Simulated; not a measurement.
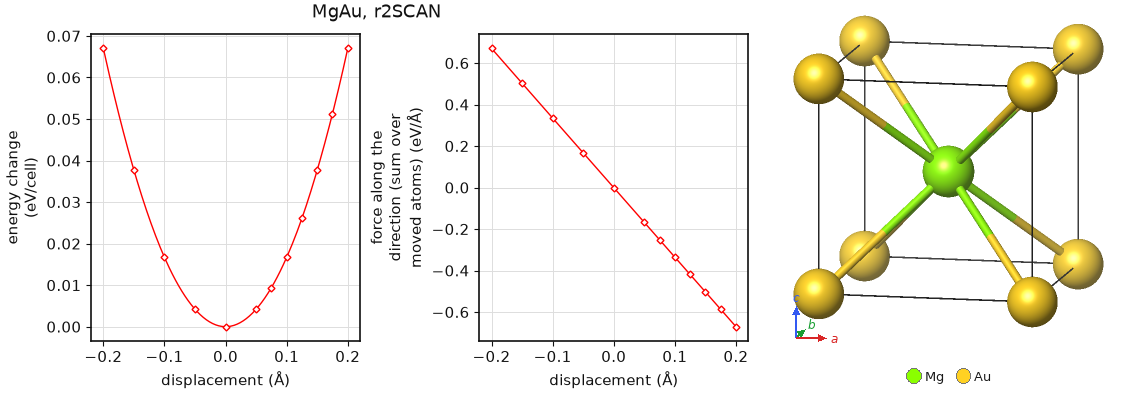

Plotted: energy change and force along the direction (sum over moved atoms) against displacement for MgAu, space group Pm-3m (No. 221). The cell is drawn beside the plot.

Structure:
```yaml
crystal:
  lattice:
    - [3.25900, 0.00000, 0.00000]
    - [0.00000, 3.25900, 0.00000]
    - [0.00000, 0.00000, 3.25900]
  atoms:
    - { symbol: Mg, position: [0.50000, 0.50000, 0.50000] }
    - { symbol: Au, position: [0.00000, 0.00000, 0.00000] }
```

Method: all atoms of one element of a crystal moved along a line, all else fixed, by plane-wave density functional theory with PAW datasets, free energies less that of the undisturbed cell; scalar-relativistic. Level: r2SCAN, no spin polarisation.

wave cutoff 500 eV; k mesh 14×14×14; occupations Gaussian; smearing width 0.15 eV; k shift (0, 0, 0) (mesh steps); start as given; moved element Au; direction (−1, 0, 0) (Cartesian unit vector).

The points at displacement −0.15, −0.05, 0.1 and 0.2 follow from computed ones by symmetry.

Is the starting structure at a minimum along this coordinate?

Answer. Yes: the energy rises on both sides of the starting structure, which is therefore a minimum along this path.

What does the force along the direction (sum over moved atoms) do across the range?

Answer. It falls from 0.67 eV/Å at displacement −0.200 Å to −0.67 eV/Å at 0.200 Å, and changes sign near 0.000 Å.

Keep in mind: reference crystal is not relaxed.

The computed values:

| displacement (Å) | energy change (eV/cell) | force along the direction (sum over moved atoms) (eV/Å) |
| --- | --- | --- |
| −0.200 | 0.0670 | 0.67 |
| −0.150 | 0.0377 | 0.50 |
| −0.100 | 0.0167 | 0.33 |
| −0.050 | 0.0042 | 0.17 |
| 0.000 | 0.0000 | 0.00 |
| 0.050 | 0.0042 | −0.17 |
| 0.075 | 0.0094 | −0.25 |
| 0.100 | 0.0167 | −0.33 |
| 0.125 | 0.0261 | −0.42 |
| 0.150 | 0.0377 | −0.50 |
| 0.175 | 0.0513 | −0.59 |
| 0.200 | 0.0670 | −0.67 |

Timing: 8 of the runs behind this (r2SCAN single point; inputs of 2 atoms) took 8.6 to 73 s of wall time each (median 54 s), on one thread of Arm Neoverse N1 or Arm Neoverse V2. Launch command: `dft run input.yaml --threads 1 --pin off --max-ram 2560MiB --backend cpu --events-out ev --progress --plain --runs-dir out`. The hosts were shared, so the times are rough. The program was a development build.
